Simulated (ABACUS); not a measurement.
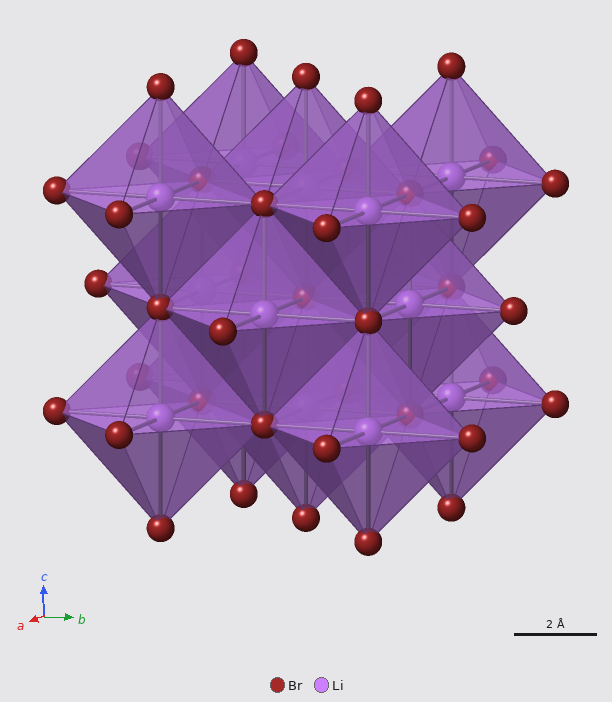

Figure 1. The structure (polyhedral view of the cell 4 times as large as that of the calculation, set on its symmetry axes, seen slightly off an axis; polyhedra are completed across the faces of the cell).

Electronic-structure run, with input and output: LiBr (part 1 of 2)

System: LiBr (Fm-3m, 2 atoms in the cell).
Method: Kohn-Sham DFT of a periodic cell, PBE, PseudoDojo NC SR 0.4.1 PBE standard, no spin polarisation (ABACUS 3.10.1).

The structure derives from an entry of the Crystallography Open Database.

**Output**
```
ABACUS v3.10.1

               Atomic-orbital Based Ab-initio Computation at UStc

 ------------------------------------------------------------------------------------

 READING GENERAL INFORMATION
                           global_out_dir = OUT.LiBr/
                           global_in_card = INPUT
                               pseudo_dir = ./
                              orbital_dir = ./
                                    DSIZE = 4
                                    GSIZE = 1

 READING UNITCELL INFORMATION
                                    ntype = 2
                  lattice constant (Bohr) = 1.88973
              lattice constant (Angstrom) = 1

 READING ATOM TYPE 1
                               atom label = Br
                      L=0, number of zeta = 2
                      L=1, number of zeta = 2
                      L=2, number of zeta = 1
             number of atom for this type = 1

 READING ATOM TYPE 2
                               atom label = Li
                      L=0, number of zeta = 3
                      L=1, number of zeta = 1
             number of atom for this type = 1

                        TOTAL ATOM NUMBER = 2
DIRECT COORDINATES
    atom                   x                   y                   z     mag                  vx                  vy                  vz
taud_Br1            0.5000000000        0.5000000000        0.5000000000  0.0000        0.0000000000        0.0000000000        0.0000000000
taud_Li1            0.0000000000        0.0000000000        0.0000000000  0.0000        0.0000000000        0.0000000000        0.0000000000

                          Volume (Bohr^3) = 280.888
                             Volume (A^3) = 41.6232

 Lattice vectors: (Cartesian coordinate: in unit of a_0)
             +3.89001                  +0                  +0
               +1.945            +3.36884                  +0
               +1.945            +1.12295            +3.17618
 Reciprocal vectors: (Cartesian coordinate: in unit of 2 pi/a_0)
            +0.257069           -0.148419           -0.104948
                   -0           +0.296838           -0.104948
                   +0                  -0           +0.314844
 The esolver type has been set to : ksdft_lcao

                PAO radial cut off (Bohr) = 10

 Read in pseudopotential file is Br.upf
                     pseudopotential type = NC
          exchange-correlation functional = PBE
                 nonlocal core correction = 1
                        valence electrons = 7
                                     lmax = 2
                           number of zeta = 2
                     number of projectors = 6
                           L of projector = 0
                           L of projector = 0
                           L of projector = 1
                           L of projector = 1
                           L of projector = 2
                           L of projector = 2
                PAO radial cut off (Bohr) = 10

 Read in pseudopotential file is Li.upf
                     pseudopotential type = NC
          exchange-correlation functional = PBE
                 nonlocal core correction = 0
                        valence electrons = 3
                                     lmax = 1
                           number of zeta = 2
                     number of projectors = 4
                           L of projector = 0
                           L of projector = 0
                           L of projector = 1
                           L of projector = 1
     initial pseudo atomic orbital number = 6

 SETUP THE ELECTRONS NUMBER
            electron number of element Br = 7
      total electron number of element Br = 7
            electron number of element Li = 3
      total electron number of element Li = 3
            AUTOSET number of electrons:  = 10
                           occupied bands = 5
                                   NLOCAL = 19
                                   NBANDS = 15
                                   NBANDS = 15
                                   NLOCAL = 19

%%%%%%%%%%%%%%%%%%%%%%%%%%%%%%%%%%%%%%%%%%%%%%%%%%%%%%%%%%%%%%%%%%%%%%%%%%%%%%%%%%%%%%%%%%%%%%%%%%%%%%%%%%
 Warning: the number of valence electrons in pseudopotential > 1 for Li: [He] 2s1
 Pseudopotentials with additional electrons can yield (more) accurate outcomes, but may be less efficient.
 If you're confident that your chosen pseudopotential is appropriate, you can safely ignore this warning.
%%%%%%%%%%%%%%%%%%%%%%%%%%%%%%%%%%%%%%%%%%%%%%%%%%%%%%%%%%%%%%%%%%%%%%%%%%%%%%%%%%%%%%%%%%%%%%%%%%%%%%%%%%

 SETUP THE PLANE WAVE BASIS
 energy cutoff for charge/potential (unit:Ry) = 400
            fft grid for charge/potential = [ 48, 48, 48 ]
                        fft grid division = [ 4, 4, 4 ]
        big fft grid for charge/potential = [ 12, 12, 12 ]
                                     nbxx = 432
                                     nrxx = 27648

 SETUP PLANE WAVES FOR CHARGE/POTENTIAL
                    number of plane waves = 38013
                         number of sticks = 1495

 PARALLEL PW FOR CHARGE/POTENTIAL
     PROC   COLUMNS(POT)             PW
        1            373           9503
        2            374           9504
        3            374           9504
        4            374           9502
 --------------- sum -------------------
        4           1495          38013
                            number of |g| = 366
                                  max |g| = 36.0821
                                  min |g| = 0.0991267

----------- Double Check Mixing Parameters Begin ------------
mixing_type: broyden
mixing_beta: 0.7
mixing_gg0: 1
mixing_gg0_min: 0.1
mixing_ndim: 8
----------- Double Check Mixing Parameters End ------------

 LATTICE VECTORS: (CARTESIAN COORDINATE: IN UNIT OF A0)
             +3.89001                  +0                  +0
               +1.945            +3.36884                  +0
               +1.945            +1.12295            +3.17618
                       right hand lattice = 1
                                   NORM_A = 3.89001
                                   NORM_B = 3.89001
                                   NORM_C = 3.89001
                           ALPHA (DEGREE) = 60
                           BETA  (DEGREE) = 60
                           GAMMA (DEGREE) = 60

 The lattice vectors have been changed (STRU_SIMPLE.cif)

(for optimal symmetric configuration:)
                             BRAVAIS TYPE = 3
                     BRAVAIS LATTICE NAME = 03. Cubic F (face-centered)
                                    ibrav = 3
                                    IBRAV = 3
                                  BRAVAIS = FACE CENTERED CUBIC
                       LATTICE CONSTANT A = 5.5013
Original cell was already a primitive cell.
                        ROTATION MATRICES = 48
              PURE POINT GROUP OPERATIONS = 48
                   SPACE GROUP OPERATIONS = 48
                              POINT GROUP = O_h
               POINT GROUP IN SPACE GROUP = O_h

 SETUP K-POINTS
                                    nspin = 1
                   Input type of k points = Monkhorst-Pack(Gamma)
                                   nkstot = 343
                       right hand lattice = 1
(for reciprocal lattice: )
                             BRAVAIS TYPE = 2
                     BRAVAIS LATTICE NAME = 02. Cubic I (body-centered)
                                    ibrav = 2
                       right hand lattice = 1
(for k-lattice: )
                             BRAVAIS TYPE = 2
                     BRAVAIS LATTICE NAME = 02. Cubic I (body-centered)
                                    ibrav = 2
                       right hand lattice = 1
                        ROTATION MATRICES = 48
                               nkstot_ibz = 20
K-POINTS REDUCTION ACCORDING TO SYMMETRY
     IBZ    DIRECT_X    DIRECT_Y    DIRECT_Z  WEIGHT  ibz2bz
       1  0.00000000  0.00000000  0.00000000  0.0029       0
       2  0.14285714  0.14285714  0.14285714  0.0233       1
       3  0.28571429  0.28571429  0.28571429  0.0233       2
       4  0.42857143  0.42857143  0.42857143  0.0233       3
       5  0.14285714  0.14285714  0.00000000  0.0175       8
       6  0.28571429  0.14285714  0.28571429  0.0700       9
       7  0.42857143  0.28571429  0.42857143  0.0700      10
       8 -0.42857143  0.42857143  0.42857143  0.0700      11
       9  0.42857143  0.28571429  0.28571429  0.0700      12
      10  0.28571429  0.14285714  0.14285714  0.0350      13
      11  0.28571429  0.28571429  0.00000000  0.0175      16
      12  0.42857143  0.42857143  0.14285714  0.0700      17
      13 -0.28571429  0.42857143  0.42857143  0.0700      18
      14 -0.42857143  0.28571429  0.28571429  0.0350      19
      15  0.42857143  0.42857143  0.00000000  0.0175      24
      16 -0.14285714  0.42857143  0.42857143  0.0350      25
      17  0.42857143  0.28571429  0.14285714  0.0700      66
      18 -0.42857143  0.42857143  0.28571429  0.1399      67
      19 -0.42857143  0.42857143  0.14285714  0.0700      74
      20 -0.28571429  0.42857143  0.28571429  0.0700      75

                               nkstot now = 20
[... K-POINTS DIRECT COORDINATES: 20 rows ...]

           k-point number in this process = 20
       minimum distributed K point number = 20
[... stars of the k points ...]

[... K-POINTS CARTESIAN COORDINATES: 20 rows ...]

[... K-POINTS DIRECT COORDINATES: 20 rows ...]

 SETUP PLANE WAVES FOR WAVE FUNCTIONS
     energy cutoff for wavefunc (unit:Ry) = 100
              fft grid for wave functions = [ 48, 48, 48 ]
                    number of plane waves = 5985
                         number of sticks = 433

 PARALLEL PW FOR WAVE FUNCTIONS
     PROC   COLUMNS(POT)             PW
        1            109           1498
        2            108           1495
        3            108           1497
        4            108           1495
 --------------- sum -------------------
        4            433           5985

 SET NONLOCAL PSEUDOPOTENTIAL PROJECTORS
 SET NONLOCAL PSEUDOPOTENTIAL PROJECTORS
 max number of nonlocal projetors among all species is 6

 -------------------------------------------
 SELF-CONSISTENT
 -------------------------------------------

 SETUP SEARCHING RADIUS FOR PROGRAM TO SEARCH ADJACENT ATOMS
                  longest orb rcut (Bohr) = 8
   longest nonlocal projector rcut (Bohr) = 1.94
                     search radius (Bohr) = 19.9
              searching radius is (Bohr)) = 19.9
         searching radius unit is (Bohr)) = 1.89
                         PeriodicBoundary = 1
                        Radius(unit:lat0) = 10.5
                                   glayer = [ 5, 5, 5 ]
                             glayer_minus = [ 4, 4, 4 ]

Find the coordinate range of the input atom(unit:lat0).
                                  min_tau = [ -31.1, -18, -12.7 ]
                                  max_tau = [ 35, 20.2, 14.3 ]
                                BoxNumber = [ 9, 9, 9 ]

 SETUP EXTENDED REAL SPACE GRID FOR GRID INTEGRATION
                          real space grid = [ 48, 48, 48 ]
                 big cell numbers in grid = [ 12, 12, 12 ]
             meshcell numbers in big cell = [ 4, 4, 4 ]
                        extended fft grid = [ 16, 16, 16 ]
                dimension of extened grid = [ 45, 45, 45 ]
                            UnitCellTotal = 125
              Atom number in sub-FFT-grid = 2
    Local orbitals number in sub-FFT-grid = 19
                                ParaV.nnr = 5866
                                 init_chg = atomic

 LCAO ALGORITHM --------------- ION=   1  ELEC=   1--------------------------------

 Density error is 0.0519780425252
----------------------------------------------------------
     Energy           Rydberg                 eV
----------------------------------------------------------
 E_KohnSham     -46.0954162048       -627.1603120662
 E_Harris       -45.9211723258       -624.7896024705
 E_Fermi        0.4348121113         5.9159222725
----------------------------------------------------------

 LCAO ALGORITHM --------------- ION=   1  ELEC=   2--------------------------------

 Density error is 0.0146205538434
----------------------------------------------------------
     Energy           Rydberg                 eV
----------------------------------------------------------
 E_KohnSham     -46.0974152542       -627.1875105294
 E_Harris       -46.1057419579       -627.3008011457
 E_Fermi        0.4188869632         5.6992495169
----------------------------------------------------------

 LCAO ALGORITHM --------------- ION=   1  ELEC=   3--------------------------------

 Density error is 0.00494922709996
----------------------------------------------------------
     Energy           Rydberg                 eV
----------------------------------------------------------
 E_KohnSham     -46.0974515490       -627.1880043460
 E_Harris       -46.0934128096       -627.1330544768
 E_Fermi        0.4165838612         5.6679142074
----------------------------------------------------------

 LCAO ALGORITHM --------------- ION=   1  ELEC=   4--------------------------------

 Density error is 0.00032054155362
----------------------------------------------------------
     Energy           Rydberg                 eV
----------------------------------------------------------
 E_KohnSham     -46.0974535162       -627.1880311103
 E_Harris       -46.0971831486       -627.1843525707
 E_Fermi        0.4154331760         5.6522583319
----------------------------------------------------------

 LCAO ALGORITHM --------------- ION=   1  ELEC=   5--------------------------------

 Density error is 2.61047891062e-05
----------------------------------------------------------
     Energy           Rydberg                 eV
----------------------------------------------------------
 E_KohnSham     -46.0974535243       -627.1880312209
 E_Harris       -46.0975789681       -627.1897379717
 E_Fermi        0.4154900522         5.6530321728
----------------------------------------------------------

 LCAO ALGORITHM --------------- ION=   1  ELEC=   6--------------------------------

 Density error is 8.69534245627e-06
----------------------------------------------------------
     Energy           Rydberg                 eV
----------------------------------------------------------
 E_KohnSham     -46.0974535250       -627.1880312305
 E_Harris       -46.0974048794       -627.1873693723
 E_Fermi        0.4154947307         5.6530958269
```
